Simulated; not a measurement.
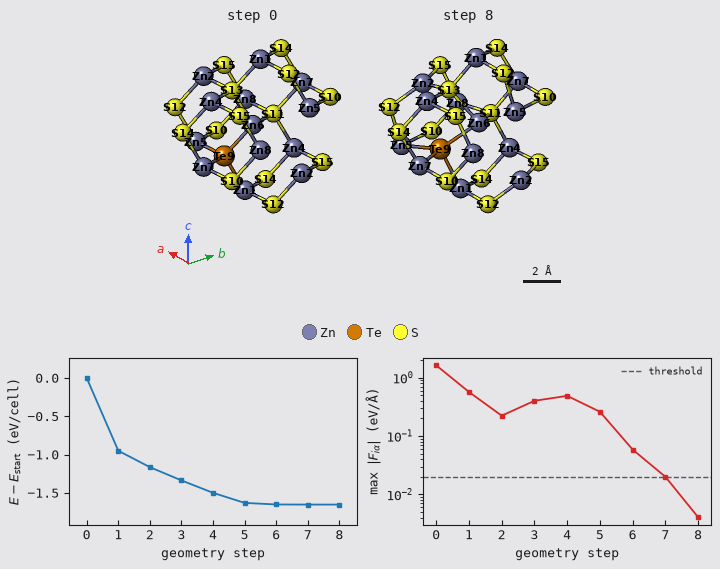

First and last geometry of a relaxation of a defect cell of composition Zn₈TeS₆, with the history of the run. The picture is a ball-and-stick view of the atoms within 5.0 Å of the atom that moves most (axes of the conventional cell (2 times the calculation's cell) (origin shifted)), seen from a free direction. Lengths and directions refer to the drawn axes.

Case: Te on a S site beside a S vacancy, charge +0, atoms relaxed.

Computed with an electronic-structure code, DFT PBE, scalar-relativistic, plane waves, PAW.

Input file:
```yaml
crystal:
  lattice:
    - [5.4423087469, 0.0, 5.4423087469]
    - [0.0, -5.4423087469, 5.4423087469]
    - [5.4423087469, -5.4423087469, 0.0]
  atoms:
    - { symbol: Zn, position: [0.5, 1.0, 0.0] }
    - { symbol: Zn, position: [0.5, 0.5, 0.0] }
    - { symbol: Zn, position: [0.0, 1.0, 0.0] }
    - { symbol: Zn, position: [0.0, 0.5, 0.0] }
    - { symbol: Zn, position: [0.5, 1.0, 0.5] }
    - { symbol: Zn, position: [0.5, 0.5, 0.5] }
    - { symbol: Zn, position: [0.0, 1.0, 0.5] }
    - { symbol: Zn, position: [0.0, 0.5, 0.5] }
    - { symbol: Te, position: [0.375, 0.875, 0.375] }
    - { symbol: S, position: [0.875, 0.875, 0.375] }
    - { symbol: S, position: [0.875, 0.375, 0.375] }
    - { symbol: S, position: [0.375, 0.875, 0.875] }
    - { symbol: S, position: [0.375, 0.375, 0.875] }
    - { symbol: S, position: [0.875, 0.875, 0.875] }
    - { symbol: S, position: [0.875, 0.375, 0.875] }
basis:
  ecutwfc: 420
  xc_grid: 2
kpoints:
  mp_grid: { grid: [2, 2, 2], shift: [0.0, 0.0, 0.0] }
hamiltonian:
  xc: pbe
scf:
  occupations: { method: gaussian, width: 0.02 }
output:
  forces: true
  stress: false
  eigenvalues: true
relax:
  adjacent_minimum: "off"
  f_tol: 0.02
  max_steps: 60
```

Command:
```bash
dft run input.yaml --threads 4 --pin off --max-ram 10240MiB --backend cpu --events-out ev --progress --plain --runs-dir out
```

### Did the run converge, and what did it change?

It converged. The largest moves, 0.69 Å, are those of Zn5 and Zn6. Zn6 goes along +b. Largest moves by element: Zn 0.69 Å, Te 0.41 Å, S 0.09 Å. The lattice vectors keep their values. Among the contacts that change: Zn5–Te9 2.357 → 2.763 Å, Zn1–Te9 2.357 → 2.536 Å, Zn5–S10 2.357 → 2.496 Å, Zn2–S12 2.357 → 2.277 Å. Bond angles that change, for instance: Zn5–Te9–Zn6 109.5° → 141.9°, Te9–Zn5–S10 109.5° → 87.5°, S10–Zn8–S11 109.5° → 123.3°. The energy falls by 1.652 eV per cell of the calculation in 8 geometry steps. Largest force component: 1.6 eV/Å at the start, 0.0041 eV/Å at the end. Cost: 20 s on 4 threads of Arm Neoverse V2, with other jobs on the host, peak memory 1 GiB.

Limits of the set-up: the periodic images lie only 7.7 Å apart, so the values are limited by the cell's size.
